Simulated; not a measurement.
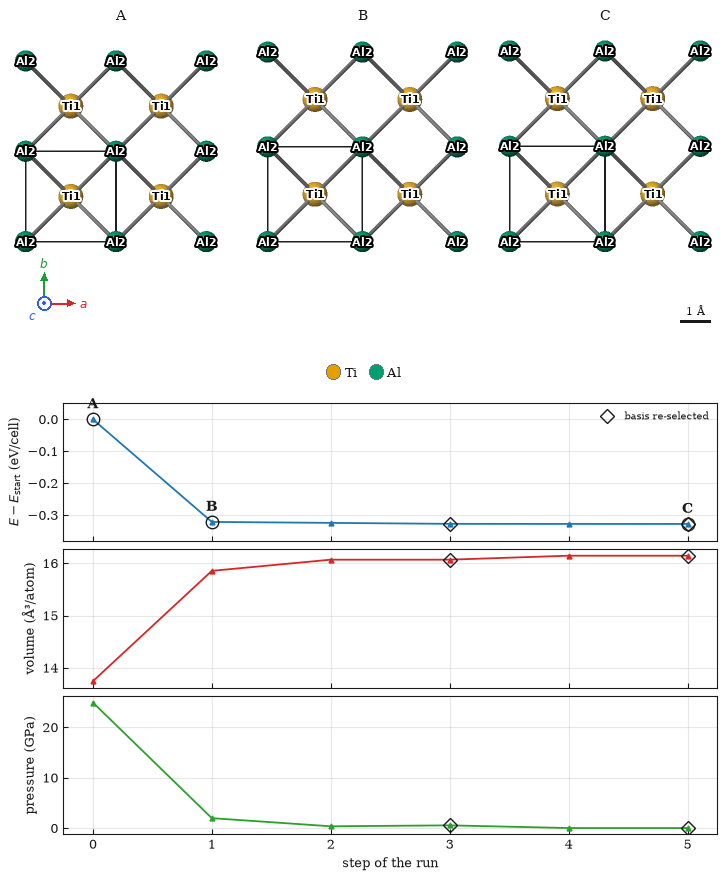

Frames of a relaxation of a crystal of TiAl (set up in Pm-3m) (coarse preliminary run), marked on the history of the run. Style: ball-and-stick. Shown: the cell of the calculation, repeated 2 × 2 × 1 with one cell outlined, along the c axis.

These are results of an electronic-structure code, DFT PBE, scalar-relativistic, plane waves, PAW, not measurements.

Input file:
```yaml
crystal:
  lattice:
    - [3.01799989, 0.0, 0.0]
    - [0.0, 3.01799989, 0.0]
    - [0.0, 0.0, 3.01799989]
  atoms:
    - { symbol: Ti, position: [0.5, 0.5, 0.5] }
    - { symbol: Al, position: [0.0, 0.0, 0.0] }
basis:
  ecutwfc: 420
kpoints:
  mp_grid: { grid: [6, 6, 6] }
hamiltonian:
  xc: pbe
scf:
  occupations: { method: gaussian, width: 0.1 }
  lower_state_search: "off"
output:
  forces: true
  stress: true
  eigenvalues: true
relax:
  adjacent_minimum: "off"
  f_tol: 0.04
  max_steps: 70
  cell: { stress_tol: 0.4 }
```

Command:
```bash
dft run input.yaml --threads 1 --pin off --max-ram 2560MiB --backend cpu --events-out ev --progress --plain --runs-dir out
```

**What happens along the run?**

No atom moves by more than 0.005 Å relative to the cell. The drawn cell changes as follows: a = b = c 3.018 → 3.184 Å (+5.5 %); the volume changes by +17.5 %. Near-neighbour distances that change, for instance: Ti1–Ti1 3.018 → 3.184 Å, Ti1–Al2 2.614 → 2.758 Å. The space group stays Pm-3m (No. 221). Over 3 accepted moves (5 points after the start) the energy falls by 0.327 eV per cell of the calculation. All forces vanish by symmetry, so only the cell relaxes. The pressure goes from 24.92 to 0.03 GPa. At 2 points the geometry stayed and the basis and grid were re-selected for the new cell (energy shift of 3.0 meV per cell of the calculation at most each time). Energy changes below include the shifts from bases selected anew. From step 0 to 1: volume +15.3 %, energy −0.321 eV per cell of the calculation. From step 1 to 5: volume +1.8 %, energy −6.4 meV per cell of the calculation.

Cost: the PBE cell relaxation behind this (2 atoms in its input) took 6.4 s of wall time on one thread of Intel Xeon at 2.7 GHz, with a peak memory of 0.32 GiB. The host was shared with other jobs. The program was a development build.
